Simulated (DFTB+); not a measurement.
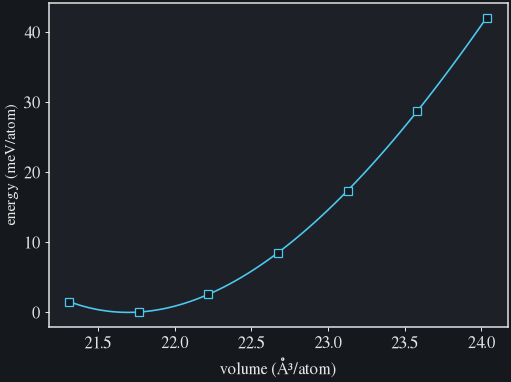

The picture above shows the energy against volume for AlAs, space group F-43m (No. 216).

Starting cell:
```cif
data_structure
_symmetry_space_group_name_H-M 'P 1'
_symmetry_Int_Tables_number 1
_cell_length_a 4.0028
_cell_length_b 4.0028
_cell_length_c 4.0028
_cell_angle_alpha 60.000
_cell_angle_beta 60.000
_cell_angle_gamma 60.000
_cell_volume 45.35
loop_
_atom_site_label
_atom_site_type_symbol
_atom_site_fract_x
_atom_site_fract_y
_atom_site_fract_z
_atom_site_occupancy
As1 As 0.75000 0.75000 0.75000 1
Al1 Al 0.00000 0.00000 0.00000 1
```

Computed with DFTB+ 25.1: tight-binding or semiempirical theory, no spin polarisation; energies at scaled volumes of the given cell, shape and fractions fixed, counted from the fit's minimum, third-order Birch-Murnaghan fit. Level: GFN1-xTB.

k mesh 3×3×3; occupations Fermi–Dirac; smearing width 0.05 eV; potentials the method's own minimal valence basis; program settings supercell 2,2,2, atoms in supercell 16.

This calculation gives: equilibrium volume 21.70 Å³/atom and bulk modulus 69.3 GPa.

Now the level changes from GFN1-xTB to GFN2-xTB. What happens?

The equilibrium volume rises from 21.70 to 24.02 Å³/atom (+11 %) and the bulk modulus falls from 69.3 to 59.4 GPa (−14 %).

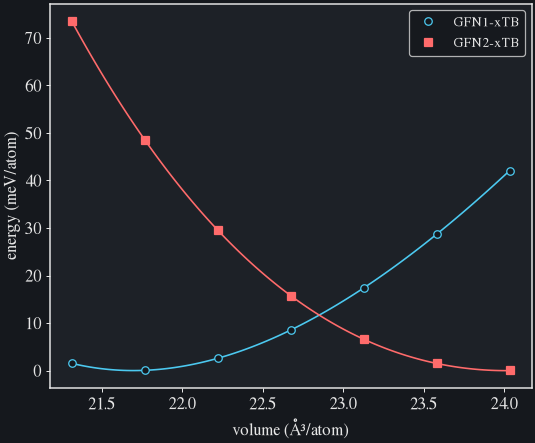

The two results together.

For GFN1-xTB, limits of the calculation: older periodic electrostatics.

For GFN2-xTB, limits of the calculation: the fit and the printed pressures don't fully agree, or the minimum lies near the end of the range; older periodic electrostatics; periodic multipoles.

V0 and the bulk modulus come from third-order Birch–Murnaghan fits.

Run times: 9 timed runs behind this took 6.9 s to 1.8 min of wall time each (median 7.7 s), on one thread of Intel Xeon Platinum 8259CL (Skylake/Cascade Lake). The hosts were shared with other jobs.
